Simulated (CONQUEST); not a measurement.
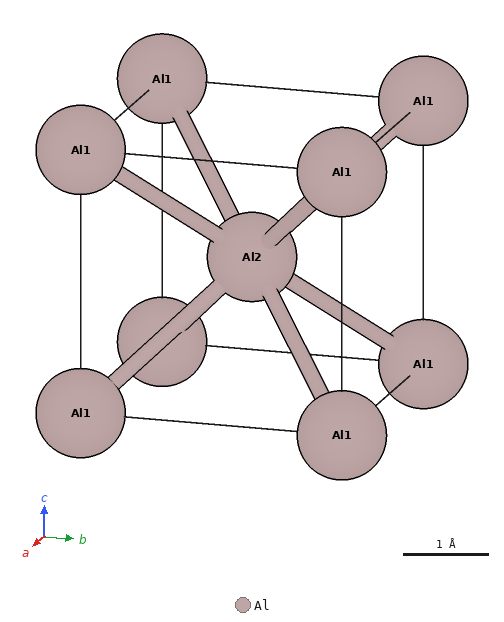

**Figure 1.** The input geometry (ball-and-stick view of the cell of the calculation, seen slightly off an axis; atoms are numbered from 1 in the order of the input). Near neighbours in the crystal (not all of them lie inside the picture): Al has 8 Al at 2.79 Å.

**Molecular dynamics of Al (part 1 of 3)**

- system: Al (2 atoms in the cell)
- method: Kohn-Sham DFT of a periodic cell, AM05, PseudoDojo NC PBEsol, no spin polarisation (CONQUEST 1.3)

The structure derives from a Materials Project entry. It belongs to a series of runs on one base structure; here: volume scaled by 1.04.

## The program's output
```
Simulation cell dimensions:     6.0931 a0 x     6.0931 a0 x     6.0931 a0

      Atomic coordinates (a0)
         Atom         X         Y         Z  Species
            1    0.0000    0.0000    0.0000        1
            2    3.0465    3.0465    3.0465        1

         Monkhorst-Pack mesh:   5 x   5 x   5 gamma-centred
        This calculation includes non-local pseudopotentials,
         with a maximum core radius of      8.23709393

    Job title: Al
    Job to be run: NVT MD run for    15 steps
      Initial ion temperature:  1000.000K

    Ground state search:
      Support functions represented with PAO basis
      1:1 PAO to SF mapping
      Non-spin-polarised electrons
      Solving for the K matrix using diagonalisation
      Using Fermi-Dirac smearing

    Integration grid size:     32 x   32 x   32

    Integration grid spacing:  0.190 a0 x 0.190 a0 x 0.190 a0

    Number of species:  1
    --------------------------------------------------------
    |   #  mass (au)  Charge (e)  SF Rad (a0)  NSF  Label  |
    --------------------------------------------------------
    |   1     26.980       3.000        8.568   13  Al     |
    --------------------------------------------------------
          SCF tolerance:                 0.00001000
          SCF iterations:               100

    LibXC version:  6. 2. 2
    Using the GGA functional Armiento & Mattsson 05
    Using the GGA functional Armiento & Mattsson 05

           radial cut-off to be used is taken to be max PAO cut-off radius for this species:    8.237094

           greatest ang. mom. for making density from PAOs:  2
    Minimum blocs/proc is      512. Maximum blocs/proc is      512
    set_atom_dens: In set_atomic_density, electrons :       6.000000000000
 matrix_size & matrix_size_padH =           26          26

    Screened ion int: energy:      -2.398859069315 Ha

    md_run: starting MD run with     15 steps
    init_md: MD ensemble is nvt
    init_vel: initial kinetic energy is    1000.000 K
    init_thermo: starting
    init_thermo: Thermostat type: svr
    init_thermo: Extended system: F
    init_thermo:Target temperature        T_ext =    1000.00
    init_thermo:Coupling time period      tau_T =      20.00
    init_baro:Barostat type:   none
    init_baro:Extended system: F
      PulayMixSC: Starting Pulay mixing, A_up =  0.500 A_dn =  0.500
      PulayMixSC: Spin non-polarised calculation.
          Harris-Foulkes Energy            :        -4.614678252762921 Ha
          Free Energy (E-TS)               :        -4.614937936038524 Ha
      PulayMixSC: Pulay iteration     1 residual:              0.39031E-02
          Harris-Foulkes Energy            :        -4.613830732616956 Ha
          Free Energy (E-TS)               :        -4.614090178066031 Ha
      PulayMixSC: Pulay iteration     2 residual:              0.18805E-02
          Harris-Foulkes Energy            :        -4.613561662348838 Ha
          Free Energy (E-TS)               :        -4.613820935372195 Ha
      PulayMixSC: Pulay iteration     3 residual:              0.52280E-04
          Harris-Foulkes Energy            :        -4.613560872594336 Ha
          Free Energy (E-TS)               :        -4.613820146658731 Ha
      PulayMixSC: Pulay iteration     4 residual:              0.72406E-05
      PulayMixSC: Reached SCF tolerance of  0.72406E-05 after      4 iterations
      | Number of electrons      =         6.000036
      | GS Energy as E-(1/2)TS   =        -4.613690509626533 Ha
      | Free Energy as E-TS      =        -4.613820146658731 Ha
      |* Harris-Foulkes energy   =        -4.613560872594336 Ha
      |* DFT total energy        =        -4.613560868370325 Ha

      force: Maximum force :        0.00000000(Ha/a0) on atom         1 in y direction
      force: Force Residual:        0.00000000 Ha/a0
      force: Total stress:         -0.15664911    -0.15664911    -0.15664911 GPa
      force: Average pressure:      0.15664911 GPa

      get_E_and_F: Change in energy during last step of electronic optimisation:  0.78975E-06

    MD step:      0 KE:         0.00950030 Ha IntEnergy:          -4.61356087 Ha TotalEnergy:          -4.60406058 Ha
    Ionic temperature       :   1000.00000000 K
    write_md_data: starting

    md_run: iteration     1
    integrate_pt: first call
    update_pos_and_box: starting

    Screened ion int: energy:      -2.398529996667 Ha

      PulayMixSC: Starting Pulay mixing, A_up =  0.500 A_dn =  0.500
      PulayMixSC: Spin non-polarised calculation.
          Harris-Foulkes Energy            :        -4.613451982214942 Ha
          Free Energy (E-TS)               :        -4.613711214913166 Ha
      PulayMixSC: Pulay iteration     1 residual:              0.62305E-04
          Harris-Foulkes Energy            :        -4.613452150240522 Ha
          Free Energy (E-TS)               :        -4.613711386565194 Ha
      PulayMixSC: Pulay iteration     2 residual:              0.28162E-04
          Harris-Foulkes Energy            :        -4.613451824016327 Ha
          Free Energy (E-TS)               :        -4.613711060586023 Ha
      PulayMixSC: Pulay iteration     3 residual:              0.49330E-05
      PulayMixSC: Reached SCF tolerance of  0.49330E-05 after      3 iterations
      | Number of electrons      =         6.000036
      | GS Energy as E-(1/2)TS   =        -4.613581442301174 Ha
      | Free Energy as E-TS      =        -4.613711060586023 Ha
      |* Harris-Foulkes energy   =        -4.613451824016327 Ha
      |* DFT total energy        =        -4.613451822753975 Ha

      force: Maximum force :        0.00248027(Ha/a0) on atom         1 in z direction
      force: Force Residual:        0.00289865 Ha/a0
      force: Total stress:         -0.35093674    -0.32307159    -0.23829543 GPa
      force: Average pressure:      0.30410126 GPa

      get_E_and_F: Change in energy during last step of electronic optimisation:  0.32622E-06
    integrate_pt: second call

    MD step:      1 KE:         0.00939526 Ha IntEnergy:          -4.61345182 Ha TotalEnergy:          -4.60405657 Ha
    Ionic temperature       :    988.94361934 K
    Maximum force:               0.00248027 Ha/a0
    Force Residual:              0.00289865 Ha/a0
    Energy change:               0.00010905 Ha
    Conserved quantity H'   :     -4.60405657 Ha
    Components of conserved quantity
    Kinetic energy          :      0.00939526 Ha
    Potential energy        :     -4.61345182 Ha
    SVR energy              :      0.00509779 Ha

      Simulation cell dimensions:     6.0931 a0 x     6.0931 a0 x     6.0931 a0

      Atomic coordinates (a0)
         Atom         X         Y         Z  Species
            1    6.0921    0.0185    0.0313        1
            2    3.0475    3.0281    3.0153        1
    get_T_and_KE: KE:     0.006846 Ha
    get_T_and_KE: T:    720.647215 K
    get_P_and_stress:  P:     0.897732 GPa
    get_P_and_stress: PV:     0.000000 Ha
    write_md_data: starting

    md_run: iteration     2
    integrate_pt: first call
    update_pos_and_box: starting

    Screened ion int: energy:      -2.397740673766 Ha

      PulayMixSC: Starting Pulay mixing, A_up =  0.500 A_dn =  0.500
      PulayMixSC: Spin non-polarised calculation.
          Harris-Foulkes Energy            :        -4.613187199963408 Ha
          Free Energy (E-TS)               :        -4.613445956392838 Ha
      PulayMixSC: Pulay iteration     1 residual:              0.53726E-04
          Harris-Foulkes Energy            :        -4.613186851373877 Ha
          Free Energy (E-TS)               :        -4.613445627865654 Ha
      PulayMixSC: Pulay iteration     2 residual:              0.23892E-04
          Harris-Foulkes Energy            :        -4.613186679864496 Ha
          Free Energy (E-TS)               :        -4.613445461848615 Ha
      PulayMixSC: Pulay iteration     3 residual:              0.45713E-05
      PulayMixSC: Reached SCF tolerance of  0.45713E-05 after      3 iterations
      | Number of electrons      =         6.000037
      | GS Energy as E-(1/2)TS   =        -4.613316070856555 Ha
      | Free Energy as E-TS      =        -4.613445461848615 Ha
      |* Harris-Foulkes energy   =        -4.613186679864496 Ha
      |* DFT total energy        =        -4.613186678869289 Ha

      force: Maximum force :        0.00467930(Ha/a0) on atom         2 in z direction
      force: Force Residual:        0.00546660 Ha/a0
      force: Total stress:         -0.68381488    -0.49219580    -0.23223723 GPa
      force: Average pressure:      0.46941597 GPa

      get_E_and_F: Change in energy during last step of electronic optimisation:  0.17151E-06
    integrate_pt: second call

    MD step:      2 KE:         0.00659074 Ha IntEnergy:          -4.61318668 Ha TotalEnergy:          -4.60659593 Ha
    Ionic temperature       :    693.74102889 K
    Maximum force:               0.00467930 Ha/a0
    Force Residual:              0.00546660 Ha/a0
    Energy change:               0.00026514 Ha
    Conserved quantity H'   :     -4.60149814 Ha
    Components of conserved quantity
    Kinetic energy          :      0.00659074 Ha
    Potential energy        :     -4.61318668 Ha
    SVR energy              :      0.01166158 Ha

      Simulation cell dimensions:     6.0931 a0 x     6.0931 a0 x     6.0931 a0

      Atomic coordinates (a0)
         Atom         X         Y         Z  Species
            1    6.0912    0.0340    0.0577        1
            2    3.0484    3.0125    2.9889        1
    get_T_and_KE: KE:     0.003309 Ha
    get_T_and_KE: T:    348.289099 K
    get_P_and_stress:  P:     0.756318 GPa
    get_P_and_stress: PV:     0.000000 Ha
    write_md_data: starting

    md_run: iteration     3
    integrate_pt: first call
    update_pos_and_box: starting

    Screened ion int: energy:      -2.396926267928 Ha

      PulayMixSC: Starting Pulay mixing, A_up =  0.500 A_dn =  0.500
      PulayMixSC: Spin non-polarised calculation.
          Harris-Foulkes Energy            :        -4.612915412830022 Ha
          Free Energy (E-TS)               :        -4.613173160226904 Ha
      PulayMixSC: Pulay iteration     1 residual:              0.37623E-04
          Harris-Foulkes Energy            :        -4.612915241668320 Ha
          Free Energy (E-TS)               :        -4.613173023785632 Ha
      PulayMixSC: Pulay iteration     2 residual:              0.16520E-04
          Harris-Foulkes Energy            :        -4.612915071783749 Ha
          Free Energy (E-TS)               :        -4.613172863531788 Ha
      PulayMixSC: Pulay iteration     3 residual:              0.33306E-05
      PulayMixSC: Reached SCF tolerance of  0.33306E-05 after      3 iterations
      | Number of electrons      =         6.000037
      | GS Energy as E-(1/2)TS   =        -4.613043967657768 Ha
      | Free Energy as E-TS      =        -4.613172863531788 Ha
      |* Harris-Foulkes energy   =        -4.612915071783749 Ha
      |* DFT total energy        =        -4.612915071280577 Ha

      force: Maximum force :        0.00619180(Ha/a0) on atom         1 in z direction
      force: Force Residual:        0.00723376 Ha/a0
      force: Total stress:         -0.92853954    -0.60921989    -0.09010356 GPa
      force: Average pressure:      0.54262100 GPa

      get_E_and_F: Change in energy during last step of electronic optimisation:  0.16988E-06
    integrate_pt: second call

    MD step:      3 KE:         0.00304209 Ha IntEnergy:          -4.61291507 Ha TotalEnergy:          -4.60987298 Ha
    Ionic temperature       :    320.21028109 K
    Maximum force:               0.00619180 Ha/a0
    Force Residual:              0.00723376 Ha/a0
    Energy change:               0.00027161 Ha
    Conserved quantity H'   :     -4.59821140 Ha
    Components of conserved quantity
    Kinetic energy          :      0.00304209 Ha
    Potential energy        :     -4.61291507 Ha
    SVR energy              :      0.01261372 Ha

      Simulation cell dimensions:     6.0931 a0 x     6.0931 a0 x     6.0931 a0

      Atomic coordinates (a0)
         Atom         X         Y         Z  Species
            1    6.0906    0.0447    0.0758        1
            2    3.0490    3.0018    2.9707        1
    get_T_and_KE: KE:     0.002566 Ha
    get_T_and_KE: T:    270.099022 K
    get_P_and_stress:  P:     0.765114 GPa
    get_P_and_stress: PV:     0.000000 Ha
    write_md_data: starting

    md_run: iteration     4
    integrate_pt: first call
    update_pos_and_box: starting

    Screened ion int: energy:      -2.396034401528 Ha

      PulayMixSC: Starting Pulay mixing, A_up =  0.500 A_dn =  0.500
      PulayMixSC: Spin non-polarised calculation.
          Harris-Foulkes Energy            :        -4.612618715370406 Ha
          Free Energy (E-TS)               :        -4.612874769855567 Ha
      PulayMixSC: Pulay iteration     1 residual:              0.33323E-04
          Harris-Foulkes Energy            :        -4.612618913691392 Ha
          Free Energy (E-TS)               :        -4.612875024204121 Ha
      PulayMixSC: Pulay iteration     2 residual:              0.14526E-04
          Harris-Foulkes Energy            :        -4.612618852469446 Ha
          Free Energy (E-TS)               :        -4.612874978400248 Ha
      PulayMixSC: Pulay iteration     3 residual:              0.29955E-05
      PulayMixSC: Reached SCF tolerance of  0.29955E-05 after      3 iterations
      | Number of electrons      =         6.000037
      | GS Energy as E-(1/2)TS   =        -4.612746915434847 Ha
      | Free Energy as E-TS      =        -4.612874978400248 Ha
      |* Harris-Foulkes energy   =        -4.612618852469446 Ha
      |* DFT total energy        =        -4.612618852071366 Ha

      force: Maximum force :        0.00750152(Ha/a0) on atom         1 in z direction
      force: Force Residual:        0.00877590 Ha/a0
      force: Total stress:         -1.18677902    -0.71254043     0.01385261 GPa
      force: Average pressure:      0.62848895 GPa

      get_E_and_F: Change in energy during last step of electronic optimisation:  0.61222E-07
    integrate_pt: second call

    MD step:      4 KE:         0.00227259 Ha IntEnergy:          -4.61261885 Ha TotalEnergy:          -4.61034627 Ha
    Ionic temperature       :    239.21218580 K
    Maximum force:               0.00750152 Ha/a0
    Force Residual:              0.00877590 Ha/a0
    Energy change:               0.00029622 Ha
    Conserved quantity H'   :     -4.59773254 Ha
    Components of conserved quantity
    Kinetic energy          :      0.00227259 Ha
    Potential energy        :     -4.61261885 Ha
    SVR energy              :      0.01359319 Ha

      Simulation cell dimensions:     6.0931 a0 x     6.0931 a0 x     6.0931 a0

      Atomic coordinates (a0)
         Atom         X         Y         Z  Species
            1    6.0901    0.0541    0.0916        1
            2    3.0495    2.9925    2.9549        1
    get_T_and_KE: KE:     0.001783 Ha
    get_T_and_KE: T:    187.662879 K
    get_P_and_stress:  P:     0.783076 GPa
    get_P_and_stress: PV:     0.000000 Ha
    write_md_data: starting

    md_run: iteration     5
    integrate_pt: first call
    update_pos_and_box: starting

    Screened ion int: energy:      -2.395173400846 Ha

      PulayMixSC: Starting Pulay mixing, A_up =  0.500 A_dn =  0.500
      PulayMixSC: Spin non-polarised calculation.
          Harris-Foulkes Energy            :        -4.612333751956701 Ha
          Free Energy (E-TS)               :        -4.612587639405666 Ha
      PulayMixSC: Pulay iteration     1 residual:              0.27876E-04
          Harris-Foulkes Energy            :        -4.612333466028646 Ha
          Free Energy (E-TS)               :        -4.612587423464481 Ha
      PulayMixSC: Pulay iteration     2 residual:              0.12031E-04
          Harris-Foulkes Energy            :        -4.612333378028860 Ha
          Free Energy (E-TS)               :        -4.612587354448969 Ha
      PulayMixSC: Pulay iteration     3 residual:              0.25642E-05
      PulayMixSC: Reached SCF tolerance of  0.25642E-05 after      3 iterations
      | Number of electrons      =         6.000037
      | GS Energy as E-(1/2)TS   =        -4.612460366238914 Ha
      | Free Energy as E-TS      =        -4.612587354448969 Ha
      |* Harris-Foulkes energy   =        -4.612333378028860 Ha
      |* DFT total energy        =        -4.612333377746111 Ha

      force: Maximum force :        0.00859036(Ha/a0) on atom         1 in z direction
      force: Force Residual:        0.01007707 Ha/a0
      force: Total stress:         -1.44441653    -0.84005950     0.12760382 GPa
      force: Average pressure:      0.71895740 GPa

      get_E_and_F: Change in energy during last step of electronic optimisation:  0.88000E-07
    integrate_pt: second call

    MD step:      5 KE:         0.00149845 Ha IntEnergy:          -4.61233338 Ha TotalEnergy:          -4.61083493 Ha
    Ionic temperature       :    157.72665577 K
    Maximum force:               0.00859036 Ha/a0
    Force Residual:              0.01007707 Ha/a0
    Energy change:               0.00028547 Ha
    Conserved quantity H'   :     -4.59724174 Ha
    Components of conserved quantity
    Kinetic energy          :      0.00149845 Ha
    Potential energy        :     -4.61233338 Ha
    SVR energy              :      0.01187173 Ha

      Simulation cell dimensions:     6.0931 a0 x     6.0931 a0 x     6.0931 a0

      Atomic coordinates (a0)
         Atom         X         Y         Z  Species
            1    6.0897    0.0617    0.1047        1
            2    3.0499    2.9848    2.9419        1
    get_T_and_KE: KE:     0.002359 Ha
    get_T_and_KE: T:    248.326854 K
    get_P_and_stress:  P:     0.923516 GPa
    get_P_and_stress: PV:     0.000000 Ha
    write_md_data: starting

    md_run: iteration     6
    integrate_pt: first call
    update_pos_and_box: starting

    Screened ion int: energy:      -2.394041039341 Ha
```

The command was `Conquest`.
